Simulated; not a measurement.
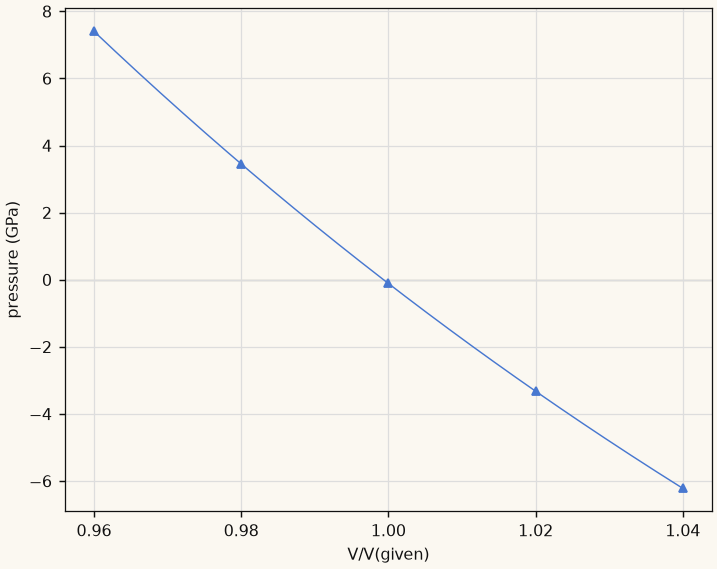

Plotted: pressure against V/V(given) for YN, space group Fm-3m (No. 225).

Structure:
```cif
data_structure
_symmetry_space_group_name_H-M 'P 1'
_symmetry_Int_Tables_number 1
_cell_length_a 3.4625
_cell_length_b 3.4625
_cell_length_c 3.4625
_cell_angle_alpha 60.000
_cell_angle_beta 60.000
_cell_angle_gamma 60.000
_cell_volume 29.35
loop_
_atom_site_label
_atom_site_type_symbol
_atom_site_fract_x
_atom_site_fract_y
_atom_site_fract_z
_atom_site_occupancy
Y1 Y 0.00000 0.00000 0.00000 1
N1 N 0.50000 0.50000 0.50000 1
```

Method: periodic Kohn-Sham DFT of a crystal at fixed atoms, scaled to the stated factor times the given cell; pressure positive in compression. Level: r2SCAN.

```tsv
setting	value
method	frozen-core PAW
relativity	scalar
k mesh	13×13×13
occupations	Fermi–Dirac
smearing width	0.08 eV
wave cutoff	500 eV
PAW set	soft_2
```

V(given) is 14.68 Å³/atom.

Tabulate the plotted points.

```tsv
V/V(given)	pressure (GPa)
0.96	7.4
0.98	3.5
1.00	-0.1
1.02	-3.3
1.04	-6.2
```

Keep in mind: PAW files made with PBE.

Timing: 5 timed runs behind this (inputs of 2 atoms) needed 6.6 to 19 s of wall time each (median 8.1 s), on one thread of Arm Neoverse V1. Launch command: `dft run input.yaml --threads 1 --pin off --max-ram 2048MiB --backend cpu --events-out ev --progress --plain --runs-dir out`. The hosts were shared with other jobs. The program was a development build.
